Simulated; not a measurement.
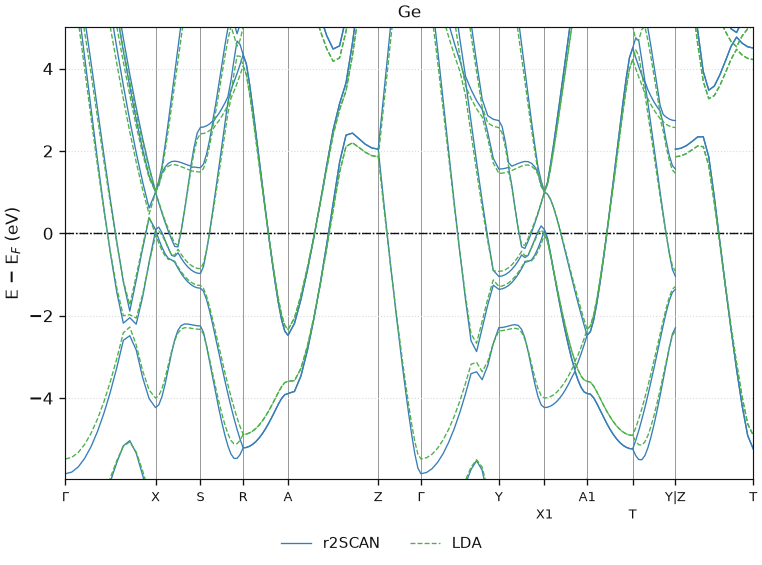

Band structures of Ge, space group Cmcm, close to P6_3/mmc, 2 atoms in the primitive cell (a = 2.99 Å, b = 2.99 Å, c = 4.73 Å, α = 90.00°, β = 90.00°, γ = 120.33°), by two methods on the same cell. Each is counted from its own Fermi level.

### How do the methods compare?

Both give a metal. Levels within 1 eV of the Fermi level in either run differ by 0.06 eV on average and by 0.16 eV at most (between A and Z). Filled levels 1 to 5 eV under it lie 0.17 eV deeper on average in r2SCAN than in LDA.

Settings. r2SCAN: built-in PAW, no spin polarisation, no spin-orbit coupling, 10×10×6 k mesh, 500 eV cutoff, Fermi-Dirac smearing of 0.05 eV. LDA: built-in PAW, no spin polarisation, no spin-orbit coupling, 10×10×6 k mesh, 420 eV cutoff, Fermi-Dirac smearing of 0.05 eV.

In reduced coordinates of the cell that was run, X is (0.332, 0.332, 0), S is (0, 0.5, 0), R is (0, 0.5, 0.5), A is (0.332, 0.332, 0.5), Z is (0, 0, 0.5), Y is (−0.5, 0.5, 0), X1 is (−0.332, 0.668, 0), A1 is (−0.332, 0.668, 0.5) and T is (−0.5, 0.5, 0.5). The PAW data sets were made with another functional. This isn't the form of Ge at room conditions, which is diamond.

Wall-clock times with 2 atoms in the input: LDA band structure, 5.3 s; r2SCAN band structure, 7.7 s. They ran on 2 threads of Arm Neoverse V1. The times give a sense of scale, and aren't a controlled comparison. The hosts were shared, so the times are rough. The program was a development build.
